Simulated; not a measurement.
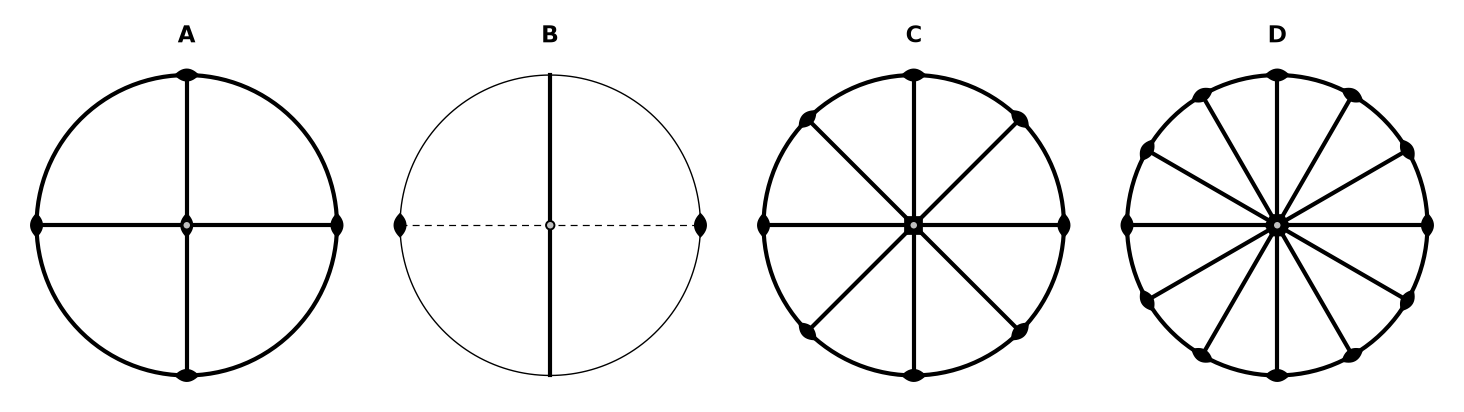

Stereographic projection: heavy lines are mirror planes (a heavy rim: a mirror in the plane of the page); lens, triangle, square and hexagon are 2-, 3-, 4- and 6-fold axes, a lens in an open square is −4, a triangle in an open hexagon −6; thin dashed diameters join the ends of axes that lie in the page; a small open circle marks inversion. Each shows the symmetry elements. The c axis points at the viewer. Computed from the symmetry of the structures below (computed or model cells, partly hypothetical).

Match each stereogram to its crystal.
1. TiO2, No. 141, I4₁/amd, origin choice 1
2. BaBiO3, C2/m (No. 12)
3. Rb, No. 194, P6₃/mmc
4. Mg3ZnO4, Cmmm, No. 65

Answer. A is 4 (point group mmm); B is 2 (point group 2/m); C is 1 (point group 4/mmm); D is 3 (point group 6/mmm).

Run times: 4 timed runs behind this (inputs of 2 to 10 atoms) needed 14 s to 4.8 min of wall time each, on 1 to 4 threads of various Arm Neoverse and Intel Xeon processors. The hosts were shared, so the times are rough. The program was a development build.
